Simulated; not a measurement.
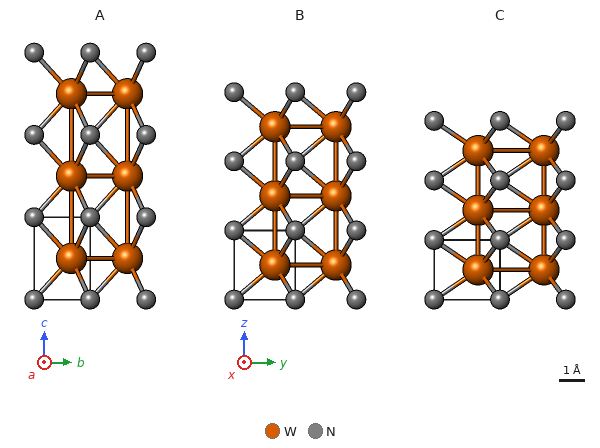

Energy scan for a crystal of WN (P-6m2), in which the ratio of the cell's length along z to its lengths across, counted as 1 for the reference, is changed at fixed volume (a c/a path), with the atoms kept at their fractional coordinates. x, y and z are the Cartesian axes of the input. A ball-and-stick model of the cell of the calculation, repeated 3 × 2 × 3 with one cell outlined, seen along the a axis.

Theory: DFT PBEsol, scalar-relativistic, plane waves, PAW. Set-up: plane-wave cutoff 420 eV; k-point mesh 21 × 21 × 18; occupations gaussian; smearing width 0.15 eV; no spin polarisation. Energies (free energies at the smearing named) are counted from the cell as listed in its source, which wasn't relaxed.

Question: Order these geometries by energy, lowest first.

Answer: Lowest first: B (the relative ratio 1.00, 0 meV/atom), A (the relative ratio 1.30, 524 meV/atom), C (the relative ratio 0.80, 623 meV/atom). Over the whole scan: the lowest computed point lies at the relative ratio 1.05 (−6 meV/atom). At the ends of the scan the energy is 623 meV/atom (0.80) and 524 meV/atom (1.30). The unrelaxed reference is under a pressure of −5.6 GPa. The distortion keeps the space group P-6m2. At the relative ratio 1.30 the cell of the drawing goes a 2.890 → 2.648 Å, b 2.890 → 2.648 Å, c 2.830 → 3.371 Å.

Timing: 9 of the runs behind this (PBEsol single point; inputs of 2 atoms) took 7.3 to 11 s of wall time each (median 8.3 s), on one thread (processor not recorded). Launch command: `dft run input.yaml --threads 1 --pin off --max-ram 1228MiB --backend cpu --events-out ev --progress --plain --runs-dir out`. The program was a development build.
